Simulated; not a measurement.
System: AlNi, space group Pm-3m (No. 221).

Starting cell:
```cif
data_structure
_symmetry_space_group_name_H-M 'P 1'
_symmetry_Int_Tables_number 1
_cell_length_a 2.8810
_cell_length_b 2.8810
_cell_length_c 2.8810
_cell_angle_alpha 90.000
_cell_angle_beta 90.000
_cell_angle_gamma 90.000
_cell_volume 23.91
loop_
_atom_site_label
_atom_site_type_symbol
_atom_site_fract_x
_atom_site_fract_y
_atom_site_fract_z
_atom_site_occupancy
Al1 Al 0.00000 0.00000 0.00000 1
Ni1 Ni 0.50000 0.50000 0.50000 1
```

Method: volume and cell lengths of one structure relaxed by several density functionals; plane waves with PAW datasets, Γ-centred k mesh. All runs: no spin polarisation.

- occupations: Gaussian
- smearing width: 0.1 eV

The space group named is that of the starting cell.

What does the calculation give for the volume by functional? The cases: PBE+D3(BJ); PBEsol; PBE.

PBE+D3(BJ) gives 11.666 Å³/atom, PBEsol 11.727 Å³/atom and PBE 12.107 Å³/atom.

```
functional  volume (Å³/atom)
PBE+D3(BJ)            11.666
    PBEsol            11.727
       PBE            12.107
```

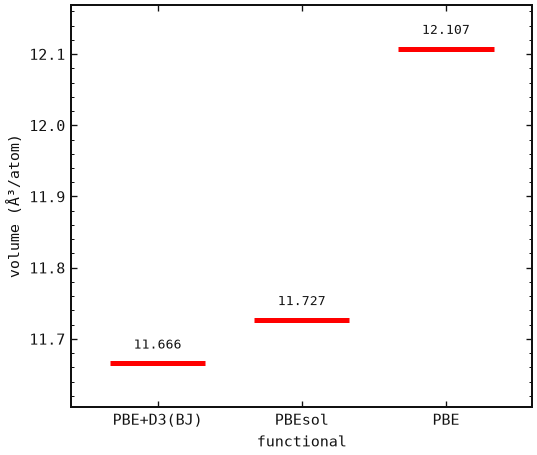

Limits of the calculation: no spin polarisation, a magnetic state may lie lower.

Wall time of the runs with 2 atoms in the input, where recorded: PBE cell relaxation, 9.8 s on one thread of Intel Xeon Platinum 8375C (Ice Lake); PBE+D3(BJ) cell relaxation, 13 s on one thread of Arm Neoverse V1; PBEsol cell relaxation, 13 s on one thread of Arm Neoverse V1. This isn't a like-for-like benchmark. The hosts were shared with other jobs. The program was a development build.
